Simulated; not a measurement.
## Run report: CaF2, single-point calculation

System: CaF2 (Fm-3m, 3 atoms in the cell).
Method: DFT, LDA, plane waves, PAW, no spin polarisation.

The structure derives from an entry of the Crystallography Open Database. Figures and captions count atoms from 1; the log counts them from 0 in places.

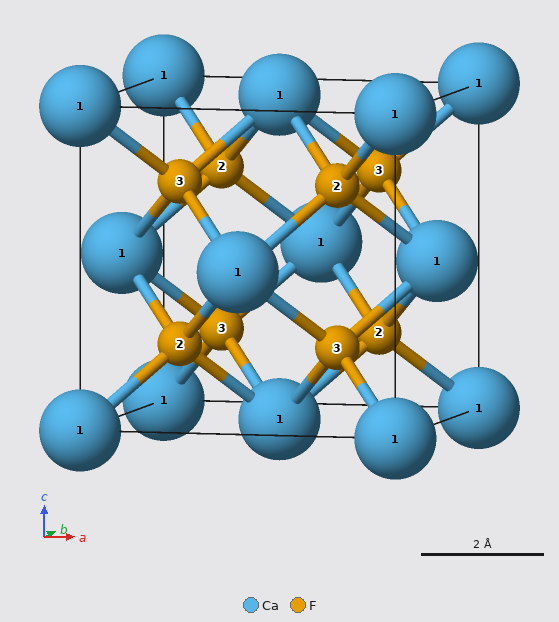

Fig. 1: The structure (ball-and-stick view of the cell 4 times as large as that of the calculation, set on its symmetry axes, seen at an oblique angle; atoms are numbered from 1 in the order of the input). Near neighbours in the crystal (not all of them lie inside the picture): Ca has 8 F at 2.33 Å; F has 4 Ca at 2.33 Å.

## Input
```yaml
crystal:
  lattice:
    - [0.0, 2.6912001579, 2.6912001579]
    - [2.6912001579, 0.0, 2.6912001579]
    - [2.6912001579, 2.6912001579, 0.0]
  atoms:
    - { symbol: Ca, position: [0.0, 0.0, 0.0] }
    - { symbol: F, position: [0.25, 0.25, 0.25] }
    - { symbol: F, position: [0.75, 0.75, 0.75] }
basis:
  ecutwfc: 420
kpoints:
  mp_grid: { grid: [8, 8, 8] }
hamiltonian:
  xc: lda
scf:
  occupations: { method: fixed }
  mixing: { algorithm: msr1, beta: 0.2 }
output:
  forces: true
  eigenvalues: true
  stress: true
```

Launch command:
```bash
dft run input.yaml --threads 1 --pin off --max-ram 3072MiB --backend cpu --events-out ev --progress --plain --runs-dir out
```

## Output
```
Engine: dft, x86_64-unknown-linux-gnu
Pseudopotentials: kind: paw
Pseudopotential: Ca, paw, valence charge 10, recommended cutoff 420 eV (normal), Ca.paw
Pseudopotential: F, paw, valence charge 7, recommended cutoff 420 eV (normal), F.paw
Functional definition: SPW92
  exchange = slater_x
  correlation = pw_c
Crystal: 3 atoms, lattice volume = 38.982 Å³
Basis set: ecut = 420 eV, 749 PW (Γ)
Bands: 16, of which v1, the nominal top of the filled ones, is band 12 counted from 1 (11 counted from 0)
Symmetry: 48 space group operations
Space group: Fm-3m (ITA 225), of the structure as read, at distance tolerance 3.4e-5 Å
k-points: 29 of 512
Non-local potential: Ca, projectors of the file, l = 0: 3, l = 1: 2, l = 2: 2
Non-local potential: F, projectors of the file, l = 0: 2, l = 1: 2, l = 2: 1
PAW form: soft (Blöchl's): semilocal exchange-correlation on the pseudo side does not see the compensation charge
PAW frozen core: Ca, regenerated for the run's functional, and the local potential with it (the file was generated under x = pbe(κ = 0.804, μ = 0.2195149727645171), c = pbe(β = 0.06672455060314922))
PAW frozen core: F, regenerated for the run's functional, and the local potential with it (the file was generated under x = pbe(κ = 0.804, μ = 0.2195149727645171), c = pbe(β = 0.06672455060314922))
PAW one-centre angular grid: Ca, 110 points (default); XC on 64 Gauss nodes
PAW one-centre angular grid: F, 110 points (default); XC on 64 Gauss nodes
Initial density: superposition of atomic densities (neutral atoms: chi_scale 0, normalization atom), corrected by the library's trained network
Initial wavefunctions: pseudopotential atomic-orbital guess
Functional: x = slater, c = lda
SCF iter   1: F=—  HF=-3366.677655 eV  |F-HF|=—  |Δ(HF+E_count)|=         —  Δρ=1.97e-2  dr2=1.08e-1  ethr=1.77e-3  ⟨swp⟩=4.3  Hψ=2341  notcnv=0  defer=26
preconditioner: auto → none  [insulator: Δε(μ)=6.908 eV  Ē_g=18.213 eV  n_scr=14 (ndim 8)  ℏωp=27.9 eV  f_vac=0.106  ε∞_Penn≈3.3]
SCF iter   2: F=—  HF=-3366.651476 eV  |F-HF|=—  |Δ(HF+E_count)|=   2.62e-2  Δρ=9.01e-3  dr2=2.45e-2  ethr=4.51e-4  ⟨swp⟩=1.9  Hψ=733  notcnv=0  defer=37
SCF iter   3: F=—  HF=-3366.644876 eV  |F-HF|=—  |Δ(HF+E_count)|=   6.60e-3  Δρ=2.92e-3  dr2=1.22e-3  ethr=1.02e-4  ⟨swp⟩=2.0  Hψ=710  notcnv=0  defer=54
SCF iter   4: F=—  HF=-3366.644514 eV  |F-HF|=—  |Δ(HF+E_count)|=   3.62e-4  Δρ=1.37e-3  dr2=5.35e-4  ethr=5.07e-6  ⟨swp⟩=2.7  Hψ=899  notcnv=0  defer=54
SCF iter   5: F=—  HF=-3366.644353 eV  |F-HF|=—  |Δ(HF+E_count)|=   1.60e-4  Δρ=1.04e-4  dr2=2.27e-6  ethr=2.23e-6  ⟨swp⟩=2.0  Hψ=699  notcnv=0  defer=54
SCF iter   6: F=—  HF=-3366.644354 eV  |F-HF|=—  |Δ(HF+E_count)|=   6.67e-7  Δρ=2.37e-5  dr2=1.29e-7  ethr=9.47e-9  ⟨swp⟩=2.2  Hψ=778  notcnv=0  defer=2
SCF iter   7: F=-3366.644354 eV  HF=-3366.644354 eV  |F-HF|=9.55e-10  |Δ(HF+E_count)|=   9.49e-9  Δρ=1.71e-6  dr2=1.06e-9  ethr=4.17e-10  ⟨swp⟩=5.9  Hψ=2246  notcnv=0
SCF 1 converged in 7 iterations: F = -3366.644354 eV  dr2 = 1.06e-9
  greatest PAW one-centre occupation: 0.996 electrons in one spin orbital (limit 2), on the Ca atom at site 0 (counted from 0), in its partial waves of l = 0
```

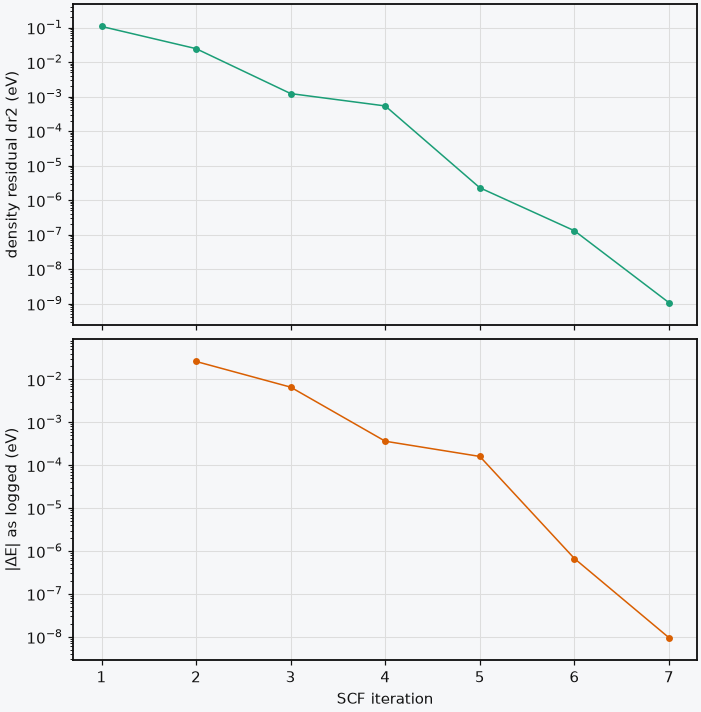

Fig. 2: Convergence of the self-consistent field: density residual dr2 and size of the energy change against the SCF iteration. The residual falls at every step.

```
SCF converged after 7 iterations
Free energy (F): -3366.644354 eV
Harris-Foulkes:  -3366.644354 eV  (|F-HF|=9.55e-10)
Internal energy: -3366.644354 eV  (E = F + TS)
E sigma→0 (E₀):  -3366.644354 eV
Fermi energy:    3.327233 eV
--- Per-component energies (eV) ---
  E_band       = -182.089659
  E_kinetic    = 690.553657
  E_local      = -1751.439474  (includes V_loc(G=0)·N_el)
  E_nonlocal   = 218.258524
  E_hartree    = 617.588466
  E_xc         = -293.116932
  E_vxc        = -374.453127  (∫ρ·V_xc dr)
  E_paw        = -1191.455884  (= ΣΔE_a)
  E_vpaw       = -200.189975  (= ΣTr[D̂ρ^β])
  E_aug_tail   = 0.004001  (compensation charges beyond the density's cutoff)
  E_ewald      = -1657.546380
  E_core_change = 0.509669  (= ΣΔE_core)
  E_smearing   = -0.000000  (= −TS)
  E_closure    = -0.000000  (closes the sum)
  Σ components = -3366.644354   (vs F -3366.644354, Δ=0.00e0)
--- Forces (eV/Å), atoms counted from 1 ---
  atom   1  Ca    -0.00000000     0.00000000     0.00000000
  atom   2  F     -0.00000000     0.00000000    -0.00000000
  atom   3  F     -0.00000000    -0.00000000     0.00000000
  max |Σ_I F_I| component: 9.25e-18 eV/Å
--- Stress (GPa, compression-positive) ---
       -2.982663       0.000000       0.000000
        0.000000      -2.982663       0.000000
       -0.000000       0.000000      -2.982663
  P = ⅓ Tr σ = -2.9827 GPa (-29.827 kbar)
--- Band table (eV; the first three rows and the last of 29) ---
  k-point 0: bands = ["-31.9861", "-16.3274", "-15.4409", "-13.1727", "-13.1727", "-13.1727", "1.0228", "1.0228", "1.0228", "3.0599", "3.0599", "3.0599", "10.5142", "12.5363", "12.5363", "14.8736"]
  k-point 1: bands = ["-31.9793", "-16.3782", "-15.4884", "-13.1808", "-13.1808", "-13.0904", "1.0998", "1.0998", "1.1675", "2.8614", "2.9823", "2.9823", "10.9270", "12.5742", "12.5742", "14.7092"]
  k-point 2: bands = ["-31.9629", "-16.4668", "-15.6409", "-13.2001", "-13.2001", "-12.8825", "1.3012", "1.3012", "1.5120", "2.4485", "2.7856", "2.7856", "11.8484", "12.6632", "12.6632", "14.4373"]
  k-point 28: bands = ["-31.9242", "-16.3398", "-16.3398", "-13.3131", "-12.7682", "-12.7682", "0.8929", "1.0366", "2.2175", "2.2175", "3.0194", "3.2284", "11.6746", "13.1943", "13.4502", "13.4502"]
```

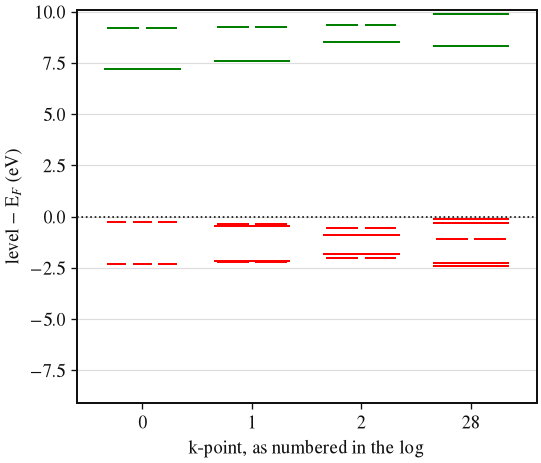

Fig. 3: Kohn–Sham levels near the Fermi level (dotted) at the few k-points that the log prints; levels within 0.02 eV of each other stand side by side. Among these points the highest filled and lowest empty levels are 7.29 eV apart; the gap on the full mesh, 7.19 eV, has an edge at a point that isn't printed.

## Summary

| quantity | value |
| --- | --- |
| outcome | converged |
| space group (tolerance 0.01 Å) | Fm-3m (225) |
| electrons treated | 24 |
| free energy | −3366.6444 eV |
| Fermi energy | 3.327 eV |
| gap on the k-point mesh | 7.19 eV |
| pressure | −2.98 GPa |
| largest force (length of the vector) | under 0.001 eV/Å |
| hardware | 1 thread of Intel Xeon @ 2.50GHz (Skylake/Cascade Lake), 189 GiB of memory available, shared host |
| wall time | 2.6 s |
| peak memory | 0.29 GiB |

Settings chosen away from the usual ones: scf.mixing.algorithm set to msr1; scf.mixing.beta set to 0.2.
